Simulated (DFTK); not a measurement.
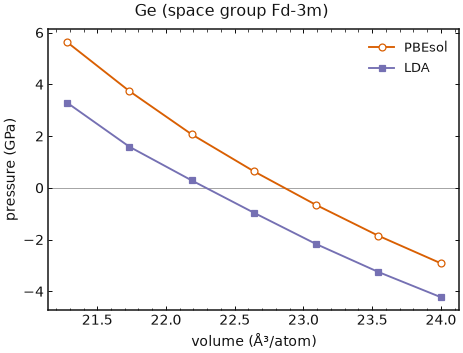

The picture above shows the pressure against volume, with one curve for each functional, for Ge (space group Fd-3m).

Computed with DFTK 0.8.2: plane-wave DFT, no spin polarisation; energies at scaled volumes of the given cell, shape and fractions fixed, counted from the fit's minimum, third-order Birch-Murnaghan fit. All runs: no spin polarisation.

- occupations: Fermi–Dirac
- smearing width: 0.05 eV

Settings that differ: PBEsol: wave cutoff 1060 eV, k mesh 8×8×8, potentials dojo.nc.sr.pbesol.v0_4_1.standard; LDA: wave cutoff 1690 eV, k mesh 5×5×5, potentials dojo.nc.sr.lda.v0_4_1.stringent.

Tabulate the plotted points.

PBEsol:
```
volume (Å³/atom)  pressure (GPa)
           21.28            5.63
           21.73            3.74
           22.19            2.07
           22.64            0.64
           23.09           -0.66
           23.54           -1.85
           24.00           -2.91
```

LDA:
```
volume (Å³/atom)  pressure (GPa)
           21.28            3.29
           21.73            1.59
           22.19            0.29
           22.64           -0.96
           23.09           -2.17
           23.54           -3.25
           24.00           -4.22
```

Wall-clock times with 2 atoms in the input: PBEsol equation of state, 23 min on one thread of Intel Xeon Platinum 8259CL (Skylake/Cascade Lake); LDA equation of state, 45 min on one thread of Intel Xeon at 2.5 GHz (Skylake/Cascade Lake). Launch command: `julia --threads=1 run.jl`. The times give a sense of scale, and aren't a controlled comparison. The hosts were shared with other jobs, which can slow a run.
